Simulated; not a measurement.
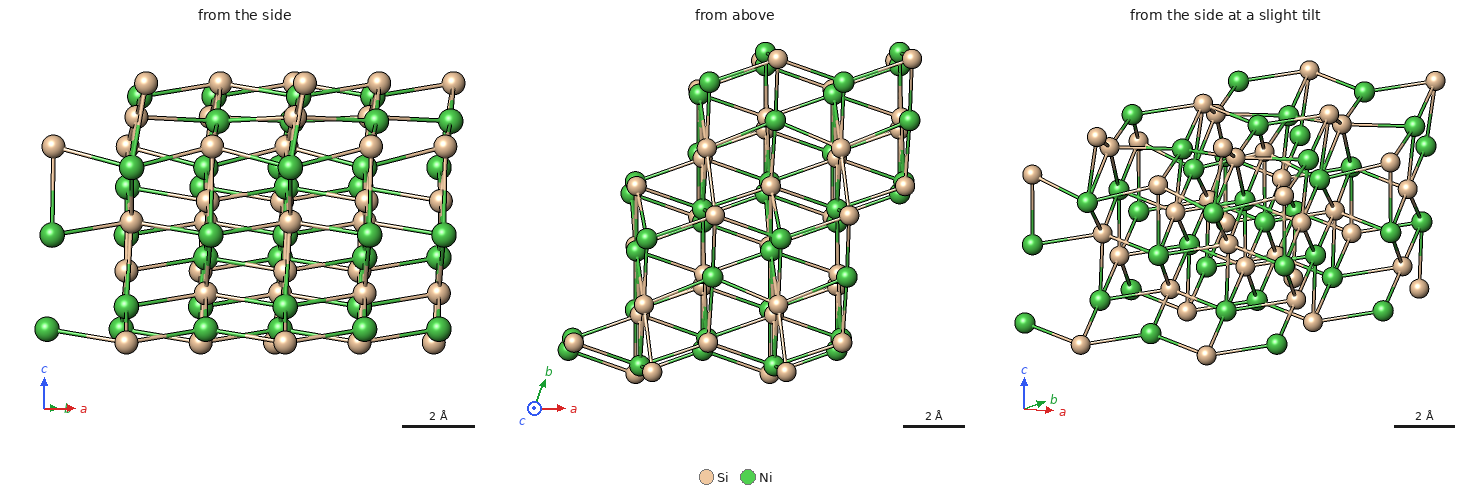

A ball-and-stick picture of a periodic slab, seen from the side, from above and from the side at a slight tilt. The surface normal points up in side views; the vacuum is left out. 2×2 cells are drawn in the plane, with atoms at the edges repeated.

The cell holds 8 Si, 8 Ni. The slab was cut from bulk SiNi (Pmmn).

Question: What is the thickness of the slab?

Answer: About 7 Å from the lowest to the highest atom.

Question: What is the orientation of the surface?

Answer: (1 1 1).

Setup: DFT PBE, scalar-relativistic, plane waves, PAW; a 420 eV plane-wave basis, k-grid 7×6×1, Gaussian smearing of 0.1 eV, no spin polarisation (a spin-restricted run, not always the ground state).

Question: Estimate the work function for the two faces.

Answer: 4.95 eV at the top and 4.98 eV at the bottom.

The cell started as a structure as deposited in the Crystallography Open Database, from which, or from its relaxed cell, a slab was cut. The atoms were relaxed in a fixed cell with DFT PBE, scalar-relativistic, plane waves, PAW, but for eight held in place.

Some atoms were held in place while the others relaxed, and force components of up to 1.0 eV/Å remain on the held ones.

Time and hardware: a run of the PBE relaxation behind this (16 atoms in its input) took 7.5 min (wall time) on 4 threads of Arm Neoverse V1, with a peak memory of 2.1 GiB. Launch command: `dft run input.yaml --threads 4 --pin off --max-ram 10240MiB --backend cpu --events-out ev --progress --plain --runs-dir out`. The host was shared, so the time is rough. The program was a development build.
